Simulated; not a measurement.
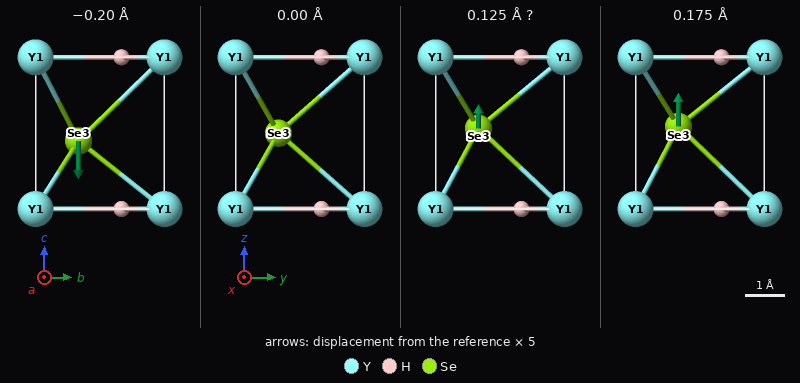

Solid YHSe (P-6m2): the whole Se sublattice is shifted rigidly, along Cartesian [0 0 1], all else fixed. A ball-and-stick model of the cell of the calculation, seen along the a axis. Green arrows: displacements from the reference.

The calculation used DFT LDA, scalar-relativistic, plane waves, PAW. Set-up: plane-wave cutoff 420 eV; k-point mesh 9 × 9 × 8; occupations gaussian; smearing width 0.05 eV; no spin polarisation. Energies (free energies at the smearing named) are counted from the cell as listed in its source, which wasn't relaxed.

```tsv
displacement (Å)	E − E(ref) (meV/cell)
−0.200	118.8
−0.100	29.3
0.000	0.0
0.025	1.8
0.050	7.3
0.075	16.4
0.125	?
0.150	66.3
0.175	90.6
```

Question: Estimate the missing energy from the other rows, and compare with the calculation.

Answer: A straight line between the two neighbours gives 49.7 meV/cell. A cubic through the four nearest rows (0.050, 0.075, 0.150, 0.175) gives, with Lagrange weights, (−0.2000)(7.3) + (0.5000)(16.4) + (1.0000)(66.3) + (−0.3000)(90.6) = 45.9 meV/cell. The calculation gives 45.9 meV/cell, so the cubic is right to the digits shown and the straight line 3.8 meV/cell too high, as the curve bends upwards here.

The whole profile:

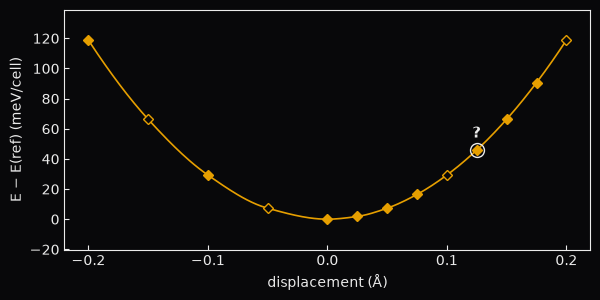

Run times: 9 of the runs behind this (LDA single point; inputs of 3 atoms) needed 5.9 to 7.8 s of wall time each (median 7.5 s), on one thread (processor not recorded). The program was a development build.
